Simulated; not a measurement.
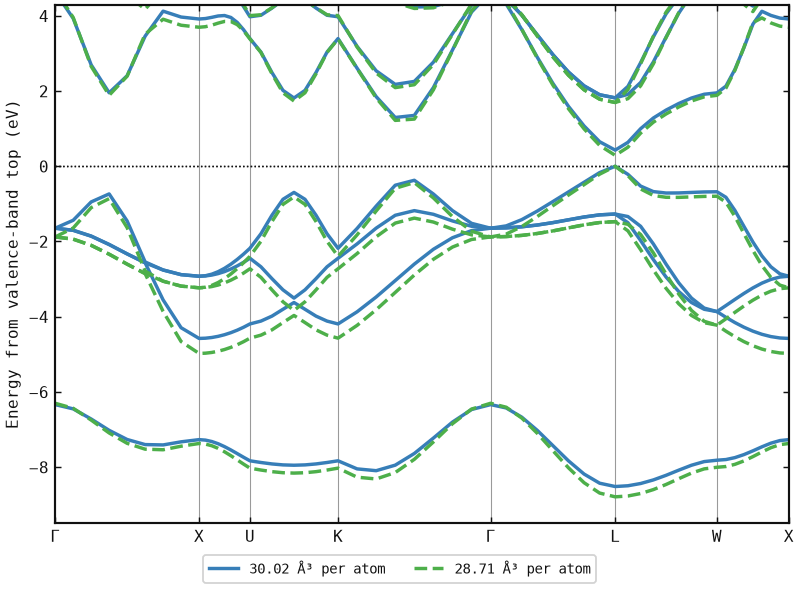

Band structures of PbSe, space group Fm-3m, 2 atoms in the cell, in two conditions, on a common k axis. Each is counted from its own valence-band top. DFT, PBE, all-electron PAW with datasets made for the crystal, scalar-relativistic, no spin polarisation.

### What does the change do to the gap?

At 30.02 Å³ per atom the gap along the path is 0.43 eV, direct; at 28.71 Å³ per atom the gap along the path is 0.29 eV, direct. The change is −0.14 eV from the first to the second.

The top valence band spans 2.9 eV in the first set and 3.2 eV in the second.

Spin-orbit coupling is left out, which matters for Pb.

Run times: of two timed runs behind this, the shorter needed 5.2 s of wall time and the longer 8 s, on one thread of Intel Xeon 6975P-C (Granite Rapids), where recorded. Some shared hosts; development build.
